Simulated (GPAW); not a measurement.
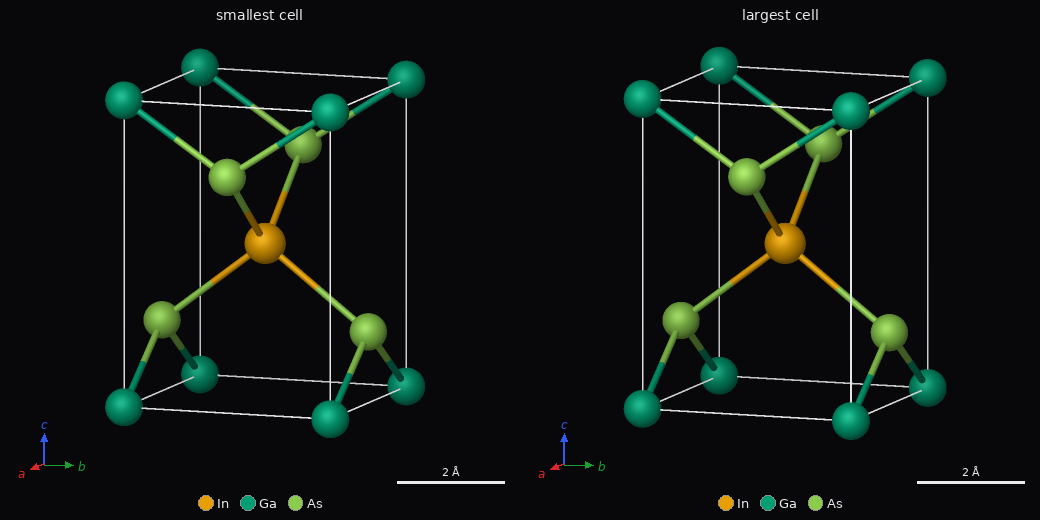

InGaAs₂, space group P-4m2 (No. 115), relaxed (cell and atoms, zero pressure) with five choices of dispersion term on top of PBEsol; the smallest and the largest of the relaxed conventional cells are drawn to one scale (sticks follow a distance rule). The start was a structure listed in the Materials Project. It needn't be the stable form of this composition.

Alike in all runs: GPAW 26.7.0; functional PBEsol; potentials PAW data sets generated in the run's folder for this functional; cutoff 600 eV; k mesh 6 × 6 × 4 on the run's cell of 4 atoms; occupations fermi-dirac, width 0.05 eV; no spin polarisation; no spin-orbit coupling. All runs are metallic.

| level | volume (Å³/atom) | a (Å) | c (Å) |
| --- | --- | --- | --- |
| D3(BJ)-ATM | 24.81 | 4.125 | 5.833 |
| D3 | 25.00 | 4.135 | 5.848 |
| none | 25.50 | 4.163 | 5.886 |
| D4 | ? | ? | ? |
| D3(BJ) | 24.73 | 4.120 | 5.827 |

> What does D4 give?

Volume 24.97 Å³/atom; a 4.134 Å; c 5.846 Å. That is between D3(BJ)-ATM and D3 in volume.

> Order the levels by the relaxed volume, smallest first.

D3(BJ) (24.73 Å³/atom), D3(BJ)-ATM (24.81 Å³/atom), D4 (24.97 Å³/atom), D3 (25.00 Å³/atom), none (25.50 Å³/atom). Rows within a few tenths of a per cent can't be told apart.

Caveat: semilocal functionals underestimate gaps, so a compound with a small gap can come out metallic; later steps reuse the first step's grids; pairwise dispersion terms can overbind metals strongly.

Time and hardware: 5 timed runs behind this (inputs of 4 atoms) took 3.2 to 3.6 min of wall time each (median 3.4 min), on one thread of AMD EPYC 7R43 (Zen 3). Among them: PBEsol+D3(BJ) cell relaxation, 3.2 min; PBEsol+D3 cell relaxation, 3.4 min; PBEsol+D4 cell relaxation, 3.4 min; PBEsol cell relaxation, 3.6 min. Each time covers all that its run computed. The hosts were shared, so the times are rough.
